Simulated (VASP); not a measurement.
# A series of single points on Ga$_{2}$Pt

System: Ga$_{2}$Pt (Fm-3m, 3 atoms in the cell).
Method: Kohn-Sham DFT of a periodic cell, PBE, VASP PAW PBE potentials, recommended, no spin polarisation (VASP 6.6.1).

The 7 runs differ only in the geometry, by an even scaling of the cell at fixed fractional positions. The structure derives from an entry of the Crystallography Open Database.

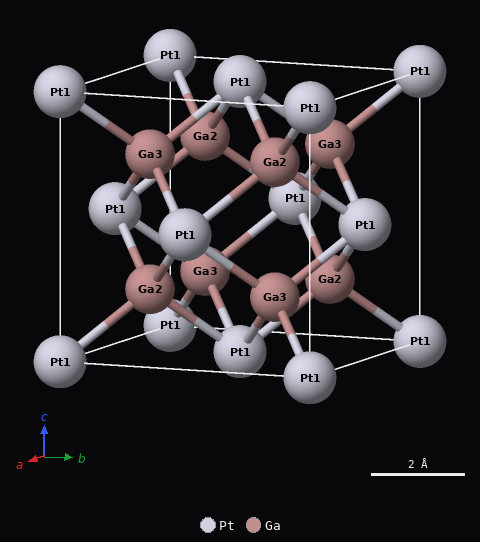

Figure 1. The structure of run 4 (ball-and-stick view of the cell 4 times as large as that of the calculation, set on its symmetry axes, seen slightly off an axis; atoms are numbered from 1 in the order of the input).

## INCAR of run 4
```
PREC     = Accurate       # precision mode
ENCUT    = 520            # plane-wave cutoff, eV
EDIFF    = 1E-7           # SCF threshold, eV
ISMEAR   = -1             # smearing method
SIGMA    = 0.05           # smearing width, eV
LREAL    = False          # projectors in reciprocal space
LASPH    = True           # aspherical terms in the spheres
NELM     = 100            # most SCF steps
ALGO     = Normal         # electronic algorithm
ISIF     = 2              # what is computed and relaxed
LWAVE    = False          # write WAVECAR
LCHARG   = False          # write CHGCAR
GGA      = PE             # functional
NBANDS   = 25             # bands
```

## KPOINTS of run 4
```
Automatic mesh
0
Gamma
  8 8 8
```

## POSCAR of run 4
```
Ga2Pt
1.0
    0.0000000000      2.9555000000      2.9555000000
    2.9555000000      0.0000000000      2.9555000000
    2.9555000000      2.9555000000      0.0000000000
Pt Ga
1 2
Direct
    0.0000000000      0.0000000000      0.0000000000
    0.7500000000      0.7500000000      0.7500000000
    0.2500000000      0.2500000000      0.2500000000
```

Command:
```bash
cat potpaw_PBE.64/Pt/POTCAR potpaw_PBE.64/Ga_d/POTCAR > POTCAR
mpirun -np 1 vasp_std > vasp.out
```

Run 3 has the same physical settings and fractional positions; its lattice vectors (Å) are:
```
   0.000000    2.935664    2.935664
   2.935664    0.000000    2.935664
   2.935664    2.935664    0.000000
```

## Results, with one run withheld

```csv
run,volume per atom (Å³),"free energy per atom, from the lowest run given (meV)",pressure (GPa)
1,16.178,91.35,17.05
2,16.522,58.98,13.10
3,16.867,?,?
4,17.211,17.29,6.51
5,17.555,6.23,3.77
6,17.899,0.69,1.37
7,18.243,0.00,−0.75
```

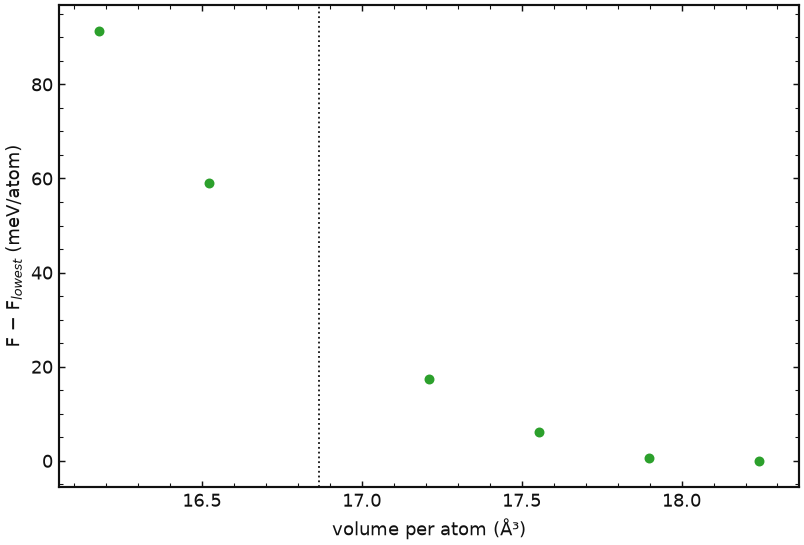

Figure 2. Free energy per atom of the runs given; the dotted line marks run 3.

Fit the runs given and predict run 3.

A cubic polynomial in V^(−2/3) (the Birch–Murnaghan form), fitted to the 6 runs given, misses them by at most 0.01 meV per atom. With x = V^(−2/3) − 0.14983 Å⁻², it reads F = 16.021 + 6757.3 x + 7.1834e+05 x² + 3.6718e+06 x³ (meV per atom). At run 3 it gives 34.56 meV per atom, and the run itself gives 34.59. The slope of the fit gives a pressure −dF/dV of 9.62 GPa there, and the run prints 9.60 GPa. The fit has its minimum at 18.122 Å³ per atom, where V d²F/dV² gives 110 GPa: the bulk modulus at this level, since symmetry fixes the shape and the positions.

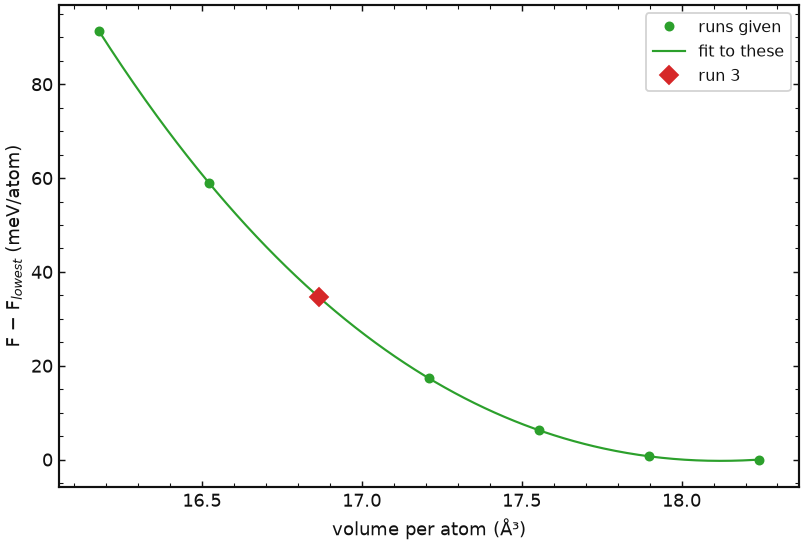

Figure 3. The fit and the withheld run.

## OSZICAR and lines of OUTCAR (run 3)
```
N       E                     dE             d eps       ncg     rms          rms(c)
DAV:   1     0.252311106847E+03    0.25231E+03   -0.17693E+04  1580   0.256E+03
DAV:   2     0.971170418880E+01   -0.24260E+03   -0.23155E+03  1538   0.488E+02
DAV:   3    -0.133926492203E+02   -0.23104E+02   -0.22570E+02  1751   0.120E+02
DAV:   4    -0.139028958957E+02   -0.51025E+00   -0.50915E+00  1620   0.190E+01
DAV:   5    -0.139173601644E+02   -0.14464E-01   -0.14461E-01  2039   0.302E+00    0.895E+00
DAV:   6    -0.135946444837E+02    0.32272E+00   -0.96693E-01  1644   0.788E+00    0.377E+00
DAV:   7    -0.135334913147E+02    0.61153E-01   -0.77716E-02  2001   0.405E+00    0.215E+00
DAV:   8    -0.135144487033E+02    0.19043E-01   -0.29720E-02  1856   0.125E+00    0.253E-01
DAV:   9    -0.135144884314E+02   -0.39728E-04   -0.34089E-03  1678   0.865E-01    0.106E-01
DAV:  10    -0.135146023895E+02   -0.11396E-03   -0.39893E-04  1608   0.206E-01    0.261E-02
DAV:  11    -0.135146304574E+02   -0.28068E-04   -0.83732E-05  1557   0.996E-02    0.897E-03
DAV:  12    -0.135146319746E+02   -0.15172E-05   -0.78710E-06  1888   0.333E-02    0.528E-03
DAV:  13    -0.135146318477E+02    0.12695E-06   -0.12868E-06  1541   0.895E-03    0.705E-04
DAV:  14    -0.135146318435E+02    0.41491E-08   -0.82226E-08  1227   0.377E-03
   1 F= -.13514632E+02 E0= -.13509038E+02  d E =-.111879E-01
[... from OUTCAR:]
  free energy    TOTEN  =       -13.51463184 eV
  energy without entropy =      -13.50344392  energy(sigma->0) =      -13.50903788
 E-fermi :   7.5241     XC(G=0): -11.7638     alpha+bet :-13.6208
  free  energy   TOTEN  =       -13.5146318435 eV
  energy  without entropy=      -13.5034439180  energy(sigma->0) =      -13.50903788
```

Notes: Spin–orbit coupling is left out, which matters for Pt.

Wall times with 3 atoms in the input: PBE single point, 16 s; PBE equation of state (5 runs), 17 to 24 s each. They ran on one MPI rank of Intel Xeon 6975P-C (Granite Rapids). The times give a sense of scale, and aren't a controlled comparison. The hosts were shared, so the times are rough.
